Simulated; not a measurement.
TiAl

Input

```
crystal:
  lattice:
    - [2.8672622327, 0.0, 0.0]
    - [-1.4336311163, 2.4831219328, 0.0]
    - [0.0, 0.0, 4.678083]
  atoms:
    - { symbol: Ti, position: [0.0, 0.0, 0.0] }
    - { symbol: Al, position: [0.3333333333, 0.6666666667, 0.5] }
hamiltonian:
  xc: pbesol
  pseudopotentials: { kind: paw }
kpoints:
  mp_grid: { grid: [11, 11, 6] }
scf:
  occupations: { method: fermi_dirac, width: 0.05 }
output:
  forces: true
  stress: true
  eigenvalues: true
  write_density: true
  write_potential: true
  elf: true
  volumetric_format: npy
relax:
  f_tol: 0.01
  max_steps: 40
  cell: { stress_tol: 0.05 }
```

Run with:

```sh
dft run input.yaml --threads 2 --pin off --max-ram 5632MiB --backend cpu --events-out ev --progress --plain --runs-dir out
```

Below, planes, directions and counts refer to the conventional cell (a = 2.85 Å, b = 2.85 Å, c = 4.61 Å, α = 90.00°, β = 90.00°, γ = 120.00°).

The fields are those of the run's last geometry, not of the input's.

Space group P-6m2; a cell that goes back to a database of computed crystals (as listed there, or changed since), not necessarily the ambient phase.

Level of theory: Kohn-Sham DFT of a periodic cell, PBEsol, built-in PAW.

What will maps of the valence pseudo-density and electron localisation function show?

Ti–Al (2.83 Å): the density is about 0.21 e/Å³ at the midpoint; the ELF is about 0.40 at the midpoint.

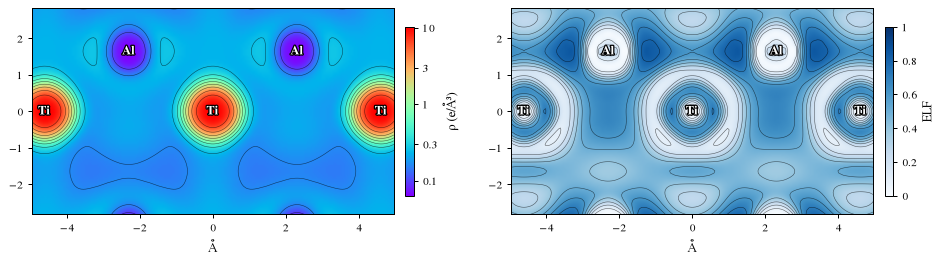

Computed valence pseudo-density and electron localisation function on the (110) plane of the conventional cell, in this order. 

The density is the valence pseudo-density of a PAW calculation; it isn't the true density close to the nuclei.

The PBEsol cell relaxation behind this (2 atoms in its input) needed 6.3 s on 2 threads of Arm Neoverse V2, with a peak memory of 0.34 GiB. The host was shared with other jobs. The program was a development build.
